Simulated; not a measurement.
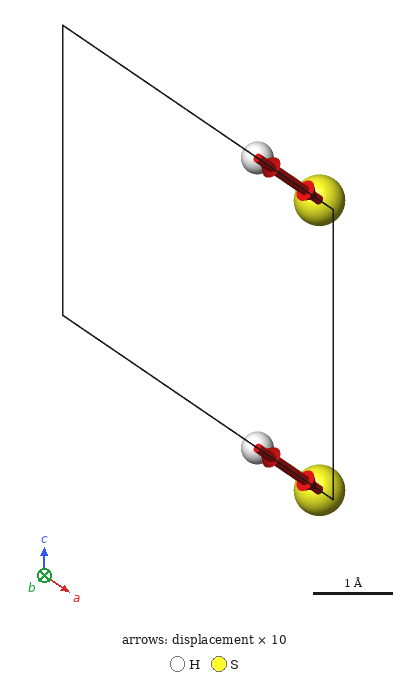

This is a relaxation of solid HS (a generated structure, set up in Imm2) (coarse preliminary run). The starting structure is drawn; red arrows show the displacements (the part carried along by the change of the cell is left out), magnified 10 times.

Style: ball-and-stick. Shown: the cell of the calculation, along the b axis.

Case: Cl → S on all its sites, cell and atoms relaxed.

Computed with DFT PBE, scalar-relativistic, plane waves, PAW. (plane-wave cutoff 420 eV; k-point mesh 6 × 6 × 6; occupations gaussian; smearing width 0.1 eV; no spin polarisation; cell and atoms relaxed; force threshold 0.05 eV/Å; at most 60 steps)

**What did the optimiser do to the structure, and how much energy did it gain?**

The largest moves relative to the cell, 0.13 Å, are those of H and S atoms. Largest moves by element: H 0.13 Å, S 0.13 Å. Cell: a = b = c 4.176 → 4.039 Å (−3.3 %), α 117.9° → 139.0°, β 117.7° → 138.4°, γ 93.8° → 59.8°. Volume −46.6 %. Some distances before and after: S–S 4.308 → 2.827 Å, S–S 4.318 → 2.866 Å, H–S 1.310 → 1.356 Å. The space group, which depends on the tolerance, stays Imm2 (No. 44). After 12 accepted moves (14 points after the start) the energy has fallen by 474 meV per atom. Largest force component: 1.3 eV/Å at the start, 0.01 eV/Å at the end. The pressure goes from −0.12 to 0.04 GPa. The line search rejected the trial step at point 12 of the run, counted from 0. The SCF was repeated once at an unchanged geometry on a basis and grid sized afresh for the cell, which shifted the energy by 0.5 meV per atom at most.

Run time: the PBE cell relaxation behind this (2 atoms in its input) needed 38 s on one thread (processor not recorded). The program was a development build.
